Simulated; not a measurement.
# Geometry relaxation of Cd$_{15}$SnTe$_{16}$ (charge +2) (part 1 of 3)

The run: geometry relaxation of Cd$_{15}$SnTe$_{16}$ (defect cell, 32 atoms in the cell, total charge +2). Method and program: DFT PBE, scalar-relativistic, plane waves, PAW, no spin polarisation.

The structure derives from a Materials Project entry. It belongs to a series of runs on one base structure; here: Sn on a Cd site (a), charge +2, atoms relaxed at the host's cell.

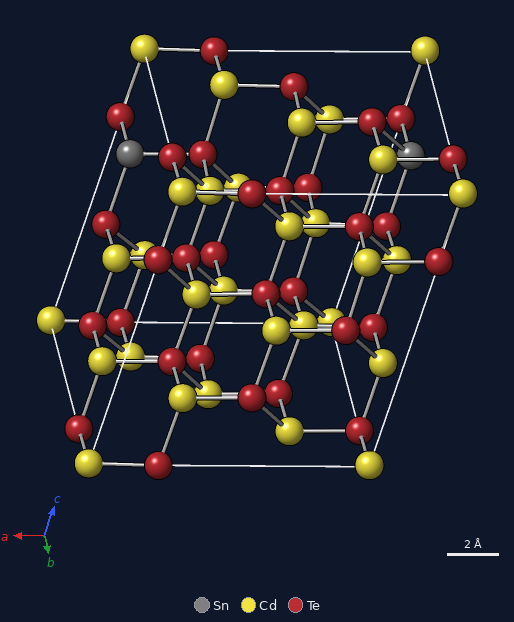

**Figure 1.** The structure as given in the input (ball-and-stick view of the cell of the calculation, seen at an oblique angle). An atom can appear more than once, as a periodic image.

Input
```yaml
crystal:
  lattice:
    - [-6.6192623106, 6.6192623106, 6.6192623106]
    - [6.6192623106, -6.6192623106, 6.6192623106]
    - [6.6192623106, 6.6192623106, -6.6192623106]
  atoms:
    - { symbol: Sn, position: [0.0, 0.25, 0.75] }
    - { symbol: Cd, position: [0.0, 0.505437079, 0.4998332047] }
    - { symbol: Cd, position: [0.0, 0.75, 0.25] }
    - { symbol: Cd, position: [0.255437079, -0.0001667953, 0.75] }
    - { symbol: Cd, position: [0.0, -0.0001667953, 0.005437079] }
    - { symbol: Cd, position: [0.255437079, 0.25, 0.4998332047] }
    - { symbol: Cd, position: [0.2501667953, 0.5001667953, 0.2556038742] }
    - { symbol: Cd, position: [0.5, 0.75, 0.75] }
    - { symbol: Cd, position: [0.2501667953, 0.7556038742, 0.0001667953] }
    - { symbol: Cd, position: [0.4943961258, -0.005437079, 0.494562921] }
    - { symbol: Cd, position: [0.5, 0.25, 0.25] }
    - { symbol: Cd, position: [0.7498332047, 0.505437079, 0.75] }
    - { symbol: Cd, position: [0.5056038742, 0.5001667953, 0.0001667953] }
    - { symbol: Cd, position: [0.744562921, 0.7443961258, 0.494562921] }
    - { symbol: Cd, position: [0.744562921, -0.005437079, 0.2443961258] }
    - { symbol: Cd, position: [0.7498332047, 0.25, 0.005437079] }
    - { symbol: Te, position: [0.2594442909, 0.5094442909, 0.0094442909] }
    - { symbol: Te, position: [0.2506434248, 0.74949456, 0.75] }
    - { symbol: Te, position: [0.2488511352, -0.0006434248, 0.4993565752] }
    - { symbol: Te, position: [0.49949456, 0.25, 0.0006434248] }
    - { symbol: Te, position: [0.2506434248, 0.25, 0.24949456] }
    - { symbol: Te, position: [0.49949456, 0.5006434248, 0.75] }
    - { symbol: Te, position: [0.50050544, 0.75050544, 0.5011488648] }
    - { symbol: Te, position: [0.7493565752, -0.0006434248, -0.0011488648] }
    - { symbol: Te, position: [0.50050544, 0.0011488648, 0.25050544] }
    - { symbol: Te, position: [0.7405557091, 0.25, 0.75] }
    - { symbol: Te, position: [0.7493565752, 0.4988511352, 0.4993565752] }
    - { symbol: Te, position: [0.0, 0.74949456, 0.0006434248] }
    - { symbol: Te, position: [0.7511488648, 0.75050544, 0.25050544] }
    - { symbol: Te, position: [0.0, -0.0094442909, 0.75] }
    - { symbol: Te, position: [0.0, 0.25, 0.4905557091] }
    - { symbol: Te, position: [0.0, 0.5006434248, 0.24949456] }
  host:
    lattice:
      - [0.0, 3.3096311553, 3.3096311553]
      - [3.3096311553, 0.0, 3.3096311553]
      - [3.3096311553, 3.3096311553, 0.0]
    atoms:
      - { symbol: Cd, position: [0.0, 0.0, 0.0] }
      - { symbol: Te, position: [0.25, 0.25, 0.25] }
total_charge: 2
basis:
  ecutwfc: 420
  xc_grid: 2
kpoints:
  mp_grid: { grid: [2, 2, 2], shift: [0.5, 0.5, 0.5] }
hamiltonian:
  xc: pbe
scf:
  occupations: { method: gaussian, width: 0.01 }
output:
  forces: true
  stress: false
  eigenvalues: true
  charged_corrections:
    defect_position: [0.0, 0.25, 0.75]
    epsilon: [[12.6022, 0.0, 0.0], [0.0, 12.6022, 0.0], [0.0, 0.0, 12.6022]]
  write_density: true
  write_potential: true
  elf: true
  volumetric_format: npy
relax:
  adjacent_minimum: "off"
  f_tol: 0.025
  max_steps: 45
```

Machine: 4 threads of Intel Xeon @ 2.50GHz (Skylake/Cascade Lake), 189 GiB of memory available, shared host.

Command:
```bash
dft run input.yaml --threads 4 --pin off --max-ram 10240MiB --backend cpu --events-out ev --progress --plain --runs-dir out
```

What the program printed
```
Engine: dft, x86_64-unknown-linux-gnu
Pseudopotentials: kind: paw
Pseudopotential: Sn, paw, valence charge 14, recommended cutoff 420 eV (normal), Sn.paw
Pseudopotential: Cd, paw, valence charge 20, recommended cutoff 420 eV (normal), Cd.paw
Pseudopotential: Te, paw, valence charge 16, recommended cutoff 420 eV (normal), Te.paw
Functional definition: PBE
  parameter kappa = 0.804
  parameter beta = 0.06672455060314922
  exchange = pbe_x(kappa = kappa, mu = beta*pi^2/3)
  correlation = pbe_c(beta = beta)
Crystal: 32 atoms, lattice volume = 1160.082 Å³
Basis set: ecut = 420 eV, 22663 PW (Γ), exchange–correlation on 160×160×160 points (8 copies of the dense FFT grid, shifted against one another)
Bands: 341, of which v1, the nominal top of the filled ones, is band 284 counted from 1 (283 counted from 0)
Symmetry: 24 space group operations
Space group: I-43m (ITA 217), of the structure as read, at distance tolerance 1.1e-4 Å
k-points: 2 of 8 (time reversal used)
Non-local potential: Sn, projectors of the file, l = 0: 2, l = 1: 2, l = 2: 2, l = 3: 2
Non-local potential: Cd, projectors of the file, l = 0: 3, l = 1: 2, l = 2: 2, l = 3: 1
Non-local potential: Te, projectors of the file, l = 0: 2, l = 1: 2, l = 2: 2, l = 3: 2
PAW form: soft (Blöchl's): semilocal exchange-correlation on the pseudo side does not see the compensation charge
PAW one-centre angular grid: Sn, 590 points (default); XC on 64 Gauss nodes
PAW one-centre angular grid: Cd, 590 points (default); XC on 64 Gauss nodes
PAW one-centre angular grid: Te, 590 points (default); XC on 64 Gauss nodes
Initial density: superposition of atomic densities (neutral atoms scaled as one to the charged cell's electrons: chi_scale 0, normalization atom), corrected by the library's trained network
Initial wavefunctions: pseudopotential atomic-orbital guess
Functional: x = pbe(κ = 0.804, μ = 0.2195149727645171), c = pbe(β = 0.06672455060314922)
SCF iter   1: F=—  HF=-241549.551202 eV  |F-HF|=—  |Δ(HF+E_count)|=         —  Δρ=1.51e-2  dr2=3.59e0  ethr=1.77e-3  ⟨swp⟩=6.0  Hψ=2432  notcnv=0  defer=17
preconditioner: auto → Resta (q_TF=auto, 2.422 Å⁻¹)  ε∞=3.7  [insulator: Δε(μ)=1.015 eV  Ē_g=11.042 eV  σ=0.010 eV  W_gap=1.00  n_scr=320 (ndim 8)  ℏωp=18.2 eV  f_vac=0.202  D(μ)=0.00/eV (n_scr^D=0)  ε∞_Penn≈3.7]
SCF iter   2: F=—  HF=-241548.434202 eV  |F-HF|=—  |Δ(HF+E_count)|=    1.12e0  Δρ=3.78e-3  dr2=3.02e-1  ethr=6.32e-4  ⟨swp⟩=2.0  Hψ=1041  notcnv=0  defer=105
SCF iter   3: F=—  HF=-241548.346861 eV  |F-HF|=—  |Δ(HF+E_count)|=   8.73e-2  Δρ=1.61e-3  dr2=4.81e-2  ethr=5.32e-5  ⟨swp⟩=3.5  Hψ=1057  notcnv=0  defer=105
SCF iter   4: F=—  HF=-241548.333921 eV  |F-HF|=—  |Δ(HF+E_count)|=   1.29e-2  Δρ=3.70e-4  dr2=2.22e-3  ethr=8.47e-6  ⟨swp⟩=4.0  Hψ=1162  notcnv=0  defer=101
SCF iter   5: F=—  HF=-241548.334891 eV  |F-HF|=—  |Δ(HF+E_count)|=   9.70e-4  Δρ=1.20e-4  dr2=3.12e-4  ethr=3.91e-7  ⟨swp⟩=2.5  Hψ=991  notcnv=0  defer=101
SCF iter   6: F=—  HF=-241548.335073 eV  |F-HF|=—  |Δ(HF+E_count)|=   1.82e-4  Δρ=3.89e-5  dr2=3.12e-5  ethr=5.49e-8  ⟨swp⟩=2.0  Hψ=949  notcnv=0  defer=101
SCF iter   7: F=-241548.335123 eV  HF=-241548.335121 eV  |F-HF|=1.74e-6  |Δ(HF+E_count)|=   4.81e-5  Δρ=1.66e-5  dr2=4.67e-6  ethr=2.75e-9  ⟨swp⟩=18.5  Hψ=7193  notcnv=0
SCF 1 converged in 7 iterations: F = -241548.335123 eV  dr2 = 4.67e-6
  greatest PAW one-centre occupation: 1.000 electrons in one spin orbital (limit 2), on the Cd atom at site 13 (counted from 0), in its partial waves of l = 0
relax step   1: F+E_penalty+E_count = -241548.33512310 eV  Δ(F+E_penalty+E_count) = +0.000e0 eV  max|allowed force component| = 3.799e-1 eV/Å  Δτ_max = 0.0000 Å  (7 SCF iters, dr2 threshold 1.56e-5 eV, accepted)
Initial density: handed on by an earlier stage of this run
Initial wavefunctions: those handed on with the density
iter 1 solved again at ethr=2.43e-5 eV; its pass at ethr=3.10e-3 eV (dr2=1.38e-1 eV) is discarded
SCF iter   1: F=—  HF=-241548.507347 eV  |F-HF|=—  |Δ(HF+E_count)|=         —  Δρ=3.39e-3  dr2=1.44e-1  ethr=2.43e-5  ⟨swp⟩=2.0  Hψ=2494  notcnv=0  defer=105
preconditioner: auto → Resta (q_TF=auto, 2.422 Å⁻¹)  ε∞=3.9  [insulator: Δε(μ)=1.140 eV  Ē_g=10.700 eV  σ=0.010 eV  W_gap=1.00  n_scr=320 (ndim 8)  ℏωp=18.2 eV  f_vac=0.208  D(μ)=0.00/eV (n_scr^D=0)  ε∞_Penn≈3.9]
SCF iter   2: F=—  HF=-241548.485469 eV  |F-HF|=—  |Δ(HF+E_count)|=   2.19e-2  Δρ=1.68e-3  dr2=2.37e-2  ethr=2.43e-5  ⟨swp⟩=3.5  Hψ=724  notcnv=0  defer=105
SCF iter   3: F=—  HF=-241548.488162 eV  |F-HF|=—  |Δ(HF+E_count)|=   2.69e-3  Δρ=4.71e-4  dr2=1.99e-3  ethr=4.17e-6  ⟨swp⟩=2.5  Hψ=877  notcnv=0  defer=105
SCF iter   4: F=—  HF=-241548.489409 eV  |F-HF|=—  |Δ(HF+E_count)|=   1.25e-3  Δρ=1.41e-4  dr2=1.96e-4  ethr=3.51e-7  ⟨swp⟩=2.0  Hψ=1086  notcnv=0  defer=105
SCF iter   5: F=—  HF=-241548.489447 eV  |F-HF|=—  |Δ(HF+E_count)|=   3.84e-5  Δρ=4.27e-5  dr2=2.27e-5  ethr=3.45e-8  ⟨swp⟩=2.0  Hψ=856  notcnv=0  defer=105
SCF iter   6: F=-241548.489473 eV  HF=-241548.489472 eV  |F-HF|=1.27e-6  |Δ(HF+E_count)|=   2.48e-5  Δρ=1.81e-5  dr2=4.70e-6  ethr=1.59e-9  ⟨swp⟩=17.5  Hψ=6553  notcnv=0
SCF 2 converged in 6 iterations: F = -241548.489473 eV  dr2 = 4.70e-6
  greatest PAW one-centre occupation: 1.000 electrons in one spin orbital (limit 2), on the Cd atom at site 6 (counted from 0), in its partial waves of l = 0
relax step   2: F+E_penalty+E_count = -241548.48947307 eV  Δ(F+E_penalty+E_count) = -1.543e-1 eV  max|allowed force component| = 2.613e-1 eV/Å  Δτ_max = 0.1948 Å  (6 SCF iters, dr2 threshold 9.02e-6 eV, accepted)
SCF iter   1: F=—  HF=-241548.544703 eV  |F-HF|=—  |Δ(HF+E_count)|=         —  Δρ=1.29e-3  dr2=1.16e-2  ethr=3.97e-5  ⟨swp⟩=6.0  Hψ=1588  notcnv=0  defer=105
preconditioner: auto → Resta (q_TF=auto, 2.422 Å⁻¹)  ε∞=3.9  [insulator: Δε(μ)=1.013 eV  Ē_g=10.698 eV  σ=0.010 eV  W_gap=1.00  n_scr=320 (ndim 8)  ℏωp=18.2 eV  f_vac=0.208  D(μ)=0.00/eV (n_scr^D=0)  ε∞_Penn≈3.9]
SCF iter   2: F=—  HF=-241548.543982 eV  |F-HF|=—  |Δ(HF+E_count)|=   7.21e-4  Δρ=6.72e-4  dr2=2.82e-3  ethr=2.04e-6  ⟨swp⟩=2.0  Hψ=1066  notcnv=0  defer=105
SCF iter   3: F=—  HF=-241548.545143 eV  |F-HF|=—  |Δ(HF+E_count)|=   1.16e-3  Δρ=1.23e-4  dr2=1.65e-4  ethr=4.96e-7  ⟨swp⟩=2.0  Hψ=857  notcnv=0  defer=105
SCF iter   4: F=—  HF=-241548.545198 eV  |F-HF|=—  |Δ(HF+E_count)|=   5.51e-5  Δρ=2.93e-5  dr2=1.49e-5  ethr=2.91e-8  ⟨swp⟩=2.0  Hψ=1025  notcnv=0  defer=105
SCF iter   5: F=-241548.545205 eV  HF=-241548.545203 eV  |F-HF|=2.56e-6  |Δ(HF+E_count)|=   4.97e-6  Δρ=1.10e-5  dr2=1.88e-6  ethr=7.52e-10  ⟨swp⟩=17.0  Hψ=6477  notcnv=0
SCF 3 converged in 5 iterations: F = -241548.545205 eV  dr2 = 1.88e-6
relax step   3: F+E_penalty+E_count = -241548.54520523 eV  Δ(F+E_penalty+E_count) = -5.573e-2 eV  max|allowed force component| = 3.169e-2 eV/Å  Δτ_max = 0.0728 Å  (5 SCF iters, dr2 threshold 4.27e-6 eV, accepted)
SCF iter   1: F=—  HF=-241548.547057 eV  |F-HF|=—  |Δ(HF+E_count)|=         —  Δρ=4.77e-4  dr2=1.76e-3  ethr=1.99e-6  ⟨swp⟩=4.0  Hψ=1171  notcnv=0  defer=105
preconditioner: auto → Resta (q_TF=auto, 2.422 Å⁻¹)  ε∞=3.9  [insulator: Δε(μ)=0.999 eV  Ē_g=10.698 eV  σ=0.010 eV  W_gap=1.00  n_scr=320 (ndim 8)  ℏωp=18.2 eV  f_vac=0.208  D(μ)=0.00/eV (n_scr^D=0)  ε∞_Penn≈3.9]
SCF iter   2: F=—  HF=-241548.546749 eV  |F-HF|=—  |Δ(HF+E_count)|=   3.08e-4  Δρ=2.31e-4  dr2=3.59e-4  ethr=3.10e-7  ⟨swp⟩=2.0  Hψ=951  notcnv=0  defer=105
SCF iter   3: F=—  HF=-241548.546724 eV  |F-HF|=—  |Δ(HF+E_count)|=   2.49e-5  Δρ=4.88e-5  dr2=2.21e-5  ethr=6.33e-8  ⟨swp⟩=2.0  Hψ=832  notcnv=0  defer=105
SCF iter   4: F=—  HF=-241548.547497 eV  |F-HF|=—  |Δ(HF+E_count)|=   7.73e-4  Δρ=1.18e-5  dr2=2.16e-6  ethr=3.88e-9  ⟨swp⟩=2.0  Hψ=865  notcnv=0  defer=105
SCF iter   5: F=—  HF=-241548.547497 eV  |F-HF|=—  |Δ(HF+E_count)|=   9.89e-8  Δρ=3.89e-6  dr2=1.91e-7  ethr=3.81e-10  ⟨swp⟩=2.0  Hψ=1043  notcnv=0  defer=105
SCF iter   6: F=-241548.547498 eV  HF=-241548.547498 eV  |F-HF|=8.82e-9  |Δ(HF+E_count)|=   2.10e-7  Δρ=1.48e-6  dr2=2.77e-8  ethr=1.76e-11  ⟨swp⟩=16.0  Hψ=5049  notcnv=0
SCF 4 converged in 6 iterations: F = -241548.547498 eV  dr2 = 2.77e-8
  greatest PAW one-centre occupation: 1.000 electrons in one spin orbital (limit 2), on the Cd atom at site 11 (counted from 0), in its partial waves of l = 0
relax step   4: F+E_penalty+E_count = -241548.54749758 eV  Δ(F+E_penalty+E_count) = -2.292e-3 eV  max|allowed force component| = 1.559e-2 eV/Å  Δτ_max = 0.0121 Å  (6 SCF iters, accepted)
```

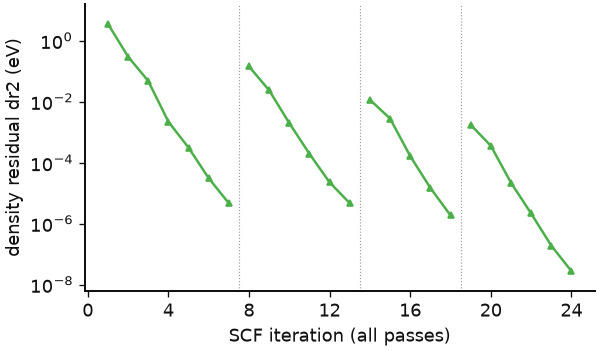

**Figure 2.** Convergence of the self-consistent field: density residual dr2 against the SCF iteration. The dotted lines part the SCF passes of the relaxation: geometry steps, rejected trials and re-solves on a re-selected basis. The passes take 7, 6, 5 and 6 iterations.

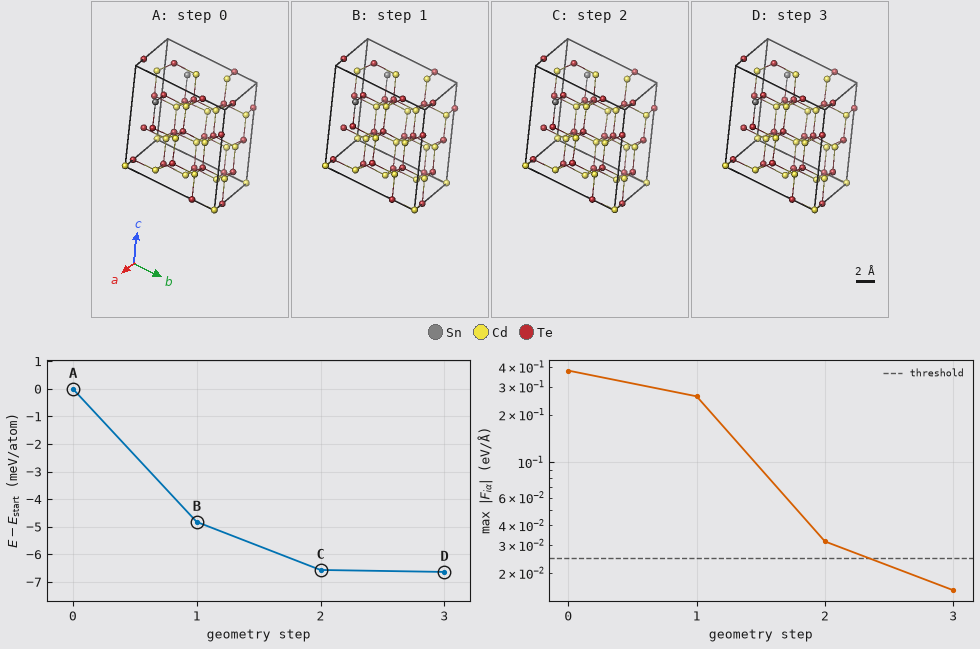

**Figure 3.** Frames of the relaxation (ball-and-stick view of the cell of the calculation, seen slightly off an axis) above the curves, on which the letters mark them (the first geometry is step 0 here and step 1 in the log).

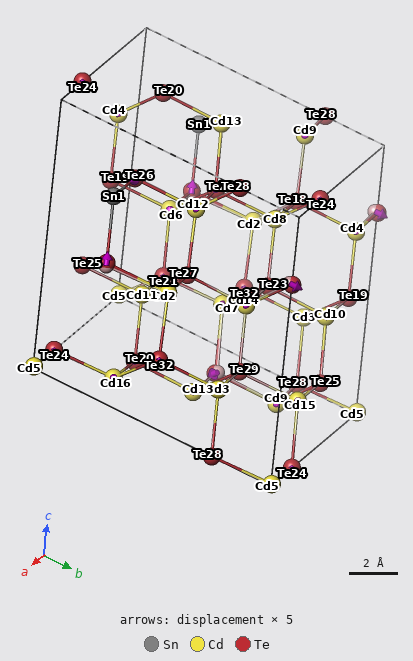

**Figure 4.** Start (faint) and end (solid) with the displacements as pink arrows, magnified 5 times (ball-and-stick view of the cell of the calculation, seen slightly off an axis). After 3 geometry steps the energy has fallen by 6.6 meV per atom. Largest force component: 0.38 eV/Å at the start, 0.016 eV/Å at the end. The largest moves, 0.13 Å, are those of Te17, Te26, Te30 and Te31. Largest moves by element: Te 0.13 Å, Cd 0.04 Å. Sn stays in place. The cell doesn't change. Distances before and after: Sn1–Te17 2.975 → 2.847 Å, Cd10–Te26 2.895 → 2.955 Å, Cd10–Te23 2.847 → 2.832 Å, Cd11–Te20 2.857 → 2.865 Å. (Atoms are counted from 1 in the order of the input.)

```
SCF converged after 6 iterations
Free energy (F): -241548.547498 eV
Harris-Foulkes:  -241548.547498 eV  (|F-HF|=8.82e-9)
Internal energy: -241548.547498 eV  (E = F + TS)
E sigma→0 (E₀):  -241548.547498 eV
Fermi energy:    6.758932 eV
--- Per-component energies (eV) ---
  E_band       = -12665.016558
  E_kinetic    = 10615.002789
  E_local      = -86324.225205  (includes V_loc(G=0)·N_el)
  E_nonlocal   = -4495.598964
  E_hartree    = 43570.887608
  E_xc         = -4995.303391
  E_vxc        = -5050.864860  (∫ρ·V_xc dr)
  E_paw        = -139990.048657  (= ΣΔE_a)
  E_vpaw       = -14551.128134  (= ΣTr[D̂ρ^β])
  E_aug_tail   = -0.002691  (compensation charges beyond the density's cutoff)
  E_ewald      = -59929.258986
  E_smearing   = -0.000000  (= −TS)
  E_closure    = -0.000000  (closes the sum)
  E_deformation_potential = 23.789992  (in the stress; not in F)
  Σ components = -241548.547498   (vs F -241548.547498, Δ=0.00e0)
--- Forces (eV/Å), atoms counted from 1 ---
  atom   1  Sn    -0.00000000     0.00000000    -0.00000000
  atom   2  Cd    -0.00690883    -0.00472462     0.00472462
  atom   3  Cd    -0.00000000     0.00000000    -0.00000000
  atom   4  Cd    -0.00472462     0.00472462    -0.00690883
  atom   5  Cd    -0.00690883     0.00472462    -0.00472462
  atom   6  Cd    -0.00472462    -0.00690883     0.00472462
  atom   7  Cd     0.00472462     0.00472462     0.00690883
  atom   8  Cd    -0.00000000    -0.00000000     0.00000000
  atom   9  Cd     0.00472462     0.00690883     0.00472462
  atom  10  Cd     0.00690883    -0.00472462    -0.00472462
  atom  11  Cd    -0.00000000     0.00000000     0.00000000
  atom  12  Cd     0.00472462    -0.00472462    -0.00690883
  atom  13  Cd     0.00690883     0.00472462     0.00472462
  atom  14  Cd    -0.00472462     0.00690883    -0.00472462
  atom  15  Cd    -0.00472462    -0.00472462     0.00690883
  atom  16  Cd     0.00472462    -0.00690883    -0.00472462
  atom  17  Te    -0.00593585    -0.00593585    -0.00593585
  atom  18  Te     0.00676938    -0.00676938     0.01558758
  atom  19  Te    -0.01558758     0.00676938     0.00676938
  atom  20  Te    -0.00676938     0.01558758     0.00676938
  atom  21  Te     0.00676938     0.01558758    -0.00676938
  atom  22  Te    -0.00676938     0.00676938     0.01558758
  atom  23  Te    -0.00676938    -0.00676938    -0.01558758
  atom  24  Te     0.00676938     0.00676938    -0.01558758
  atom  25  Te    -0.00676938    -0.01558758    -0.00676938
  atom  26  Te    -0.00593585     0.00593585     0.00593585
  atom  27  Te     0.00676938    -0.01558758     0.00676938
  atom  28  Te     0.01558758    -0.00676938     0.00676938
  atom  29  Te    -0.01558758    -0.00676938    -0.00676938
  atom  30  Te     0.00593585    -0.00593585     0.00593585
  atom  31  Te     0.00593585     0.00593585    -0.00593585
  atom  32  Te     0.01558758     0.00676938    -0.00676938
  max |Σ_I F_I| component: 1.13e-17 eV/Å
--- Charged-cell corrections in eV (Makov–Payne, q = +2.000 e, ε = 12.602) ---
  F (periodic)     = -241548.547498  (uncorrected; the corrections below are reported, never added to it)
  E_corr1          = +0.628211  (monopole, q²α_M/2εL)
  F Makov-Payne    = -241547.919286  (F + E_corr1; no measured alignment; for a localised charge, not one spread in a band: unchecked)
  no potential alignment in this run, which stands beside a crystal: run the host's input off dft write-host-input, and read the two finished runs by dft place-levels (neither reads a slab, a wire or a sheet, whose cell leaves a vacuum)
--- Band table (eV) ---
```

Timing: the PBE relaxation behind this (32 atoms in its input) took 4.8 min of wall time on 4 threads of Intel Xeon at 2.5 GHz (Skylake/Cascade Lake). The machine was shared, so the time is rough. The program was a development build.
